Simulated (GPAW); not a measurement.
# Nb (Im-3m) in GPAW: single point with PBE

Aim: the single point of Nb with PBE.

All numbers are computed with GPAW 26.7.0; they aren't measurements. Logs are shortened: lines on timing, memory, paths and dates and some standing lists are left out, and cuts for length are marked. The log counts tension as positive stress, the text compression.

### 1 Starting point

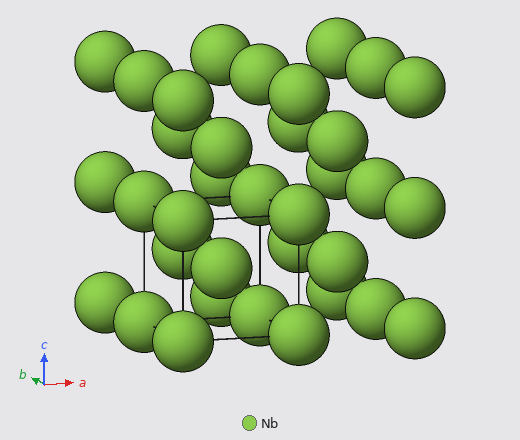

The structure, seen slightly off an axis (niobium green).

### 2 Single point, PBE

run.py reads:

```python
from ase.dft.bandgap import bandgap
from ase.io import write
from ase.spacegroup import crystal
from ase.units import GPa
from gpaw import GPAW, PW

# Nb 2a
atoms = crystal(['Nb'],
                basis=[[0.0, 0.0, 0.0]],
                spacegroup=229, setting=1,  # Im-3m
                cellpar=[3.3279, 3.3279, 3.3279, 90.0, 90.0, 90.0],
                primitive_cell=True)

calc = GPAW(mode=PW(500),
            xc='PBE',
            kpts={'size': (9, 9, 9), 'gamma': True},
            occupations={'name': 'fermi-dirac', 'width': 0.05},
            setups={'Nb': '5'},
            nbands=-9,
            maxiter=120,
            txt='gpaw.txt')
atoms.calc = calc
energy = atoms.get_potential_energy()
forces = atoms.get_forces()
stress = atoms.get_stress()
calc.write('gs.gpw')
write('result.traj', atoms)
print(f'Energy: {energy:.6f} eV')
print('Forces (eV/A):')
print(forces.round(4))
print('Stress (GPa):', (stress / GPa).round(3))
print('Fermi level:', round(calc.get_fermi_level(), 4), 'eV')
print(f'Gap: {bandgap(calc)[0]:.4f} eV, direct: {bandgap(calc, direct=True)[0]:.4f} eV')
```

Potentials or basis: GPAW PAW data sets (gpaw-data 1.2.1), other valence, pw.

On the command line:

```sh
$ OMP_NUM_THREADS=1 python run.py
```

gpaw.txt:

```text
__  _  _
 | _ |_)|_||  |
 |__||  | ||/\| - 26.7.0

Input parameters:
  mode=PW(ecut=500.0),
  kpts=MonkhorstPack(size=(9, 9, 9), gamma=True),
  maxiter=120,
  nbands=-9,
  occupations=Occupations(name='fermi-dirac', width=0.05),
  setups={'Nb': '5'},
  xc=XC(name='PBE')

Diagonalizing LCAO Hamiltonian
Converting LCAO to pw mode

       Nb

Atoms  # Å, Bohr magnetons
|   | symbol |        x |        y |        z |    initial magnetic moments |
|---|--------|----------|----------|----------|-----------------------------|
| 0 |     Nb | 0.000000 | 0.000000 | 0.000000 | ( 0.0000,  0.0000,  0.0000) |

Unit cell  # Å
| periodic |         x |         y |         z |  lengths |     angles |
|----------|-----------|-----------|-----------|----------|------------|
|      yes | -1.663950 |  1.663950 |  1.663950 | 2.882046 | 109.471221 |
|      yes |  1.663950 | -1.663950 |  1.663950 | 2.882046 | 109.471221 |
|      yes |  1.663950 |  1.663950 | -1.663950 | 2.882046 | 109.471221 |

Number of symmetries: 48
Symmetry operations  # r_c * U_cc + t_c -> r_c
|    | kind |            matrix            |
|----|------|------------------------------|
|  0 |  σ   |  1, 1, 1,  0, 0,-1,  0,-1, 0 |
|  1 |  C4  |  1, 1, 1,  0, 0,-1, -1, 0, 0 |
|  2 |  C2  |  1, 1, 1,  0,-1, 0,  0, 0,-1 |
|  3 |  S6  |  1, 1, 1,  0,-1, 0, -1, 0, 0 |
|  4 |  S6  |  1, 1, 1, -1, 0, 0,  0, 0,-1 |
|  5 |  C4  |  1, 1, 1, -1, 0, 0,  0,-1, 0 |
|  6 |  E   |  1, 0, 0,  0, 1, 0,  0, 0, 1 |
|  7 |  σ   |  1, 0, 0,  0, 1, 0, -1,-1,-1 |
|  8 |  σ   |  1, 0, 0,  0, 0, 1,  0, 1, 0 |
|  9 |  C3  |  1, 0, 0,  0, 0, 1, -1,-1,-1 |
| 10 |  C3  |  1, 0, 0, -1,-1,-1,  0, 1, 0 |
| 11 |  σ   |  1, 0, 0, -1,-1,-1,  0, 0, 1 |
| 12 |  σ   |  0, 1, 0,  1, 0, 0,  0, 0, 1 |
| 13 |  C2  |  0, 1, 0,  1, 0, 0, -1,-1,-1 |
| 14 |  C3  |  0, 1, 0,  0, 0, 1,  1, 0, 0 |
| 15 |  S4  |  0, 1, 0,  0, 0, 1, -1,-1,-1 |
| 16 |  S4  |  0, 1, 0, -1,-1,-1,  1, 0, 0 |
| 17 |  C3  |  0, 1, 0, -1,-1,-1,  0, 0, 1 |
| 18 |  C3  |  0, 0, 1,  1, 0, 0,  0, 1, 0 |
| 19 |  S4  |  0, 0, 1,  1, 0, 0, -1,-1,-1 |
| 20 |  σ   |  0, 0, 1,  0, 1, 0,  1, 0, 0 |
| 21 |  C3  |  0, 0, 1,  0, 1, 0, -1,-1,-1 |
| 22 |  C2  |  0, 0, 1, -1,-1,-1,  1, 0, 0 |
| 23 |  S4  |  0, 0, 1, -1,-1,-1,  0, 1, 0 |
| 24 |  C4  |  0, 0,-1,  1, 1, 1,  0,-1, 0 |
| 25 |  σ   |  0, 0,-1,  1, 1, 1, -1, 0, 0 |
| 26 |  S6  |  0, 0,-1,  0,-1, 0,  1, 1, 1 |
| 27 |  C2  |  0, 0,-1,  0,-1, 0, -1, 0, 0 |
| 28 |  C4  |  0, 0,-1, -1, 0, 0,  1, 1, 1 |
| 29 |  S6  |  0, 0,-1, -1, 0, 0,  0,-1, 0 |
| 30 |  S6  |  0,-1, 0,  1, 1, 1,  0, 0,-1 |
| 31 |  C4  |  0,-1, 0,  1, 1, 1, -1, 0, 0 |
| 32 |  C4  |  0,-1, 0,  0, 0,-1,  1, 1, 1 |
| 33 |  S6  |  0,-1, 0,  0, 0,-1, -1, 0, 0 |
| 34 |  σ   |  0,-1, 0, -1, 0, 0,  1, 1, 1 |
| 35 |  C2  |  0,-1, 0, -1, 0, 0,  0, 0,-1 |
| 36 |  C2  | -1, 0, 0,  1, 1, 1,  0, 0,-1 |
| 37 |  S6  | -1, 0, 0,  1, 1, 1,  0,-1, 0 |
| 38 |  S6  | -1, 0, 0,  0, 0,-1,  1, 1, 1 |
| 39 |  C2  | -1, 0, 0,  0, 0,-1,  0,-1, 0 |
| 40 |  C2  | -1, 0, 0,  0,-1, 0,  1, 1, 1 |
| 41 |  i   | -1, 0, 0,  0,-1, 0,  0, 0,-1 |
| 42 |  S4  | -1,-1,-1,  1, 0, 0,  0, 1, 0 |
| 43 |  C3  | -1,-1,-1,  1, 0, 0,  0, 0, 1 |
| 44 |  C3  | -1,-1,-1,  0, 1, 0,  1, 0, 0 |
| 45 |  σ   | -1,-1,-1,  0, 1, 0,  0, 0, 1 |
| 46 |  S4  | -1,-1,-1,  0, 0, 1,  1, 0, 0 |
| 47 |  C2  | -1,-1,-1,  0, 0, 1,  0, 1, 0 |

BZ-sampling:
  Number of BZ points: 729
  Number of IBZ points: 35

  Monkhorst-Pack size: [9, 9, 9]
  Monkhorst-Pack shift: [0, 0, 0]

K-points  # in reciprocal-cell coordinates
|     |                                coordinates |     weight |
|-----|--------------------------------------------|------------|
|   0 | (  0.00000000,   0.00000000,   0.00000000) | 0.00137174 |
|   1 | (  0.11111111,   0.00000000,   0.00000000) | 0.01646091 |
|   2 | (  0.11111111,   0.11111111,  -0.11111111) | 0.00823045 |
|   3 | (  0.22222222,   0.00000000,  -0.11111111) | 0.03292181 |
|   4 | (  0.22222222,   0.00000000,   0.00000000) | 0.01646091 |
|   5 | (  0.22222222,   0.11111111,  -0.11111111) | 0.03292181 |
|   6 | (  0.22222222,   0.22222222,  -0.22222222) | 0.00823045 |
|   7 | (  0.33333333,  -0.11111111,  -0.11111111) | 0.01097394 |
|   8 | (  0.33333333,   0.00000000,  -0.11111111) | 0.06584362 |
|   9 | (  0.33333333,   0.00000000,   0.00000000) | 0.01646091 |
| ... |                                            |            |
|  34 | (  0.44444444,   0.44444444,   0.44444444) | 0.01097394 |

Plane wave coefficients: 477
Cutoff: 500.0 eV

Spin-components: 1 (collinear spins)
Bands:           11
Projectors:      6
Spin-degeneracy: 2
Datatype:        complex128

Parallelization:
  kpt:    1
  domain: 1
  band:   1

Density:
  Valence electrons: 5.0
  Components: 1
  Grid points: [15 15 15]
  Charge: 0.0  # |e|

Potential:
  Grid points: [15 15 15]

species:
  Nb:
    name:    Niobium
    Z:       41.0
    valence: 5
    core:    36
    charge:  0.0  # [|e|]
    compensation charges:
      type: gauss
      rc: 0.44  # [Å]
      lmax: 2
    cutoffs:
      filter: 2.73  # [Å]
      core: 3.66  # [Å]
    projectors
    | kind |    occ | energy [eV] | rcut [Å] |
    |------|--------|-------------|----------|
    |   5s |  1.000 |      -3.980 |    1.535 |
    |   5p |  0.000 |      -1.112 |    1.535 |
    |   4d |  4.000 |      -3.041 |    1.376 |
    |    s |        |      23.232 |    1.535 |
    |    p |        |      26.100 |    1.535 |
    |    d |        |      24.171 |    1.376 |

    Using partial waves for Nb as LCAO basis

Reference energy: -103906.147783  # eV

eigensolver:
  PPCG
  Converge bands: occupied
  niter=2

density mixing:
  MSR1-Mixer
  Pratt-step length: 0.05
  Maximum mixing coefficient: 0.75
  Old densities: 10
  SVD Regularization: 0.005
  Good broyden scale: 1.0
  Trust region scale: 1.0
  Backstep threshold: 4.0
  History deletion threshold: 6.0
  Fourier metric: weight=20.0, sigma=0.015

occupation numbers:
  Fermi-Dirac:
    width: 0.0500  # eV

poisson solver:
  ecut: 4000.0  # eV

xc functional:
  name: PBE with 2 nearest neighbor stencil

convergence criteria:
- Maximum [total energy] change in last 3 cyles: 0.0005 eV / valence electron
- Maximum integral of absolute [dens]ity change: 0.0001 electrons / valence electron
- Maximum integral of absolute [eigenst]ate change: 4e-08 eV^2 / valence electron
maximum number of iterations: 120

SCF iterations
|iter     | |      energy | eigst |  dens |
|---------|-|-------------|-------|-------|
|iter:   1| |  -10.717395 | -0.18 |       |
|iter:   2| |  -10.627696 | -2.50 | -0.63 |
|iter:   3| |  -10.091909 | -1.44 | -0.67 |
|iter:   4| |  -10.090504 | -2.13 | -1.52 |
|iter:   5| |  -10.096066 | -2.18 | -1.97 |
|iter:   6| |  -10.096396 | -4.02 | -2.66 |
|iter:   7| |  -10.096396c| -4.90 | -3.51 |
|iter:   8| |  -10.096398c| -5.47 | -3.82 |
|iter:   9| |  -10.096399c| -6.25 | -4.54c|
|iter:  10| |  -10.096399c| -6.98 | -5.08c|
|iter:  11| |  -10.096399c| -7.53c| -5.34c|

Converged in 11 steps
Energy contributions relative to reference atoms: (reference = -103906.147783)

Energy contributions:
  Kinetic:          -5.877620
  Coulomb:           0.743519
  Zero:              0.286031
  External:          0.000000
  Xc:               -5.242236
  Entropy:          -0.012185
  Spinorbit:         0.000000
  ----------------------------
  Free energy:     -10.102491
  Extrapolated:    -10.096399

dipole moment: (-4.491732, -4.491732, -4.491732)  # |e|*Ang

Fermi level: 9.552
Eigenvalues  # (at kpt = [0.000, 0.000, 0.000])
| band index |      eig [eV] | occ [0-2] |
|------------|---------------|-----------|
|          0 |         3.669 |     2.000 |
|          1 |         9.906 |     0.002 |
|          2 |         9.906 |     0.002 |
|          3 |         9.906 |     0.002 |
|          4 |        12.701 |     0.000 |
|          5 |        12.701 |     0.000 |
|          6 |        25.106 |     0.000 |
|          7 |        25.106 |     0.000 |
|          8 |        25.754 |     0.000 |
|        ... |               |           |
|         10 |        25.813 |     0.000 |

No gap
No difference between direct/indirect transitions

Forces  # eV/Ang
|       x |        y |        z |
|---------|----------|----------|
| 0.00000 | -0.00000 | -0.00000 |  # Nb   0

Stress tensor  # eV/Ang^3
|         x |         y |         z |
|-----------|-----------|-----------|
|  0.013032 |  0.000000 | -0.000000 |
|  0.000000 |  0.013032 | -0.000000 |
| -0.000000 | -0.000000 |  0.013032 |

# Writing to gs.gpw (mode='')
```

It took 4.3 s on 1 thread of Arm Neoverse V2, shared host; peak memory 0.12 GiB.

Results:

| Property | Result |
| --- | --- |
| Free energy | -10.1025 eV |
| Pressure | -2.1 GPa |
| Band gap on the k mesh | none (metal or under the smearing width) |

Caveat: the cutoff is short for stress and forces, so pressures can be off by a GPa or more.
